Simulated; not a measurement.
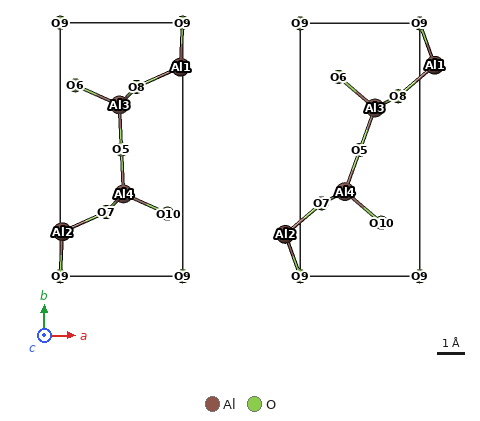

Two geometries of crystalline Al2O3 (set up in Pnnm), drawn at one scale. One is the start of a relaxation, the other its converged end. The picture is a ball-and-stick view of the cell of the calculation, seen along the c axis.

Method: Kohn-Sham DFT of a periodic cell, PBEsol with D3(BJ), built-in PAW. Settings: plane-wave cutoff 420 eV; k-point mesh 5 × 3 × 7; occupations fermi-dirac; smearing width 0.05 eV; no spin polarisation; cell and atoms relaxed; force threshold 0.01 eV/Å; at most 40 steps.

> Which one is relaxed?

The right one is the relaxed one. The run lets cell and atoms move. The largest moves relative to the cell, 0.95 Å, are those of O6, O7, O8 and O10. O10 goes roughly along [−3 −1 0]. By element the largest moves are O 0.95 Å, Al 0.65 Å. Cell: a 4.614 → 4.504 Å (−2.4 %), b 9.563 → 9.538 Å (−0.3 %), c 3.120 → 2.993 Å (−4.1 %). Volume −6.6 %. Near-neighbour distances that change, for instance: Al1–O6 1.823 → 1.792 Å, Al1–O8 1.817 → 1.805 Å, Al1–O9 1.679 → 1.675 Å. Bond angles that change, for instance: O7–Al2–O9 116.8° → 110.8°, O10–Al2–O10 117.7° → 113.3°, Al2–O10–Al2 117.7° → 113.3°. The space group stays Pnnm (No. 58). The energy falls by 24.4 meV per atom in 14 accepted moves (18 points after the start). Largest force component: 0.16 eV/Å at the start, 0.00064 eV/Å at the end. Pressure: −4.05 GPa at the start and −0.01 GPa at the end. The line search rejected the trial step at point 10 of the run, counted from 0. At 3 points the geometry stayed and the basis and grid were re-selected for the new cell (energy shift of 1.8 meV per atom at most each time). Cost: 39 s on 4 threads of Intel(R) Xeon(R) Platinum 8259CL CPU @ 2.50GHz (Skylake/Cascade Lake), with other jobs on the host, peak memory 0.55 GiB.
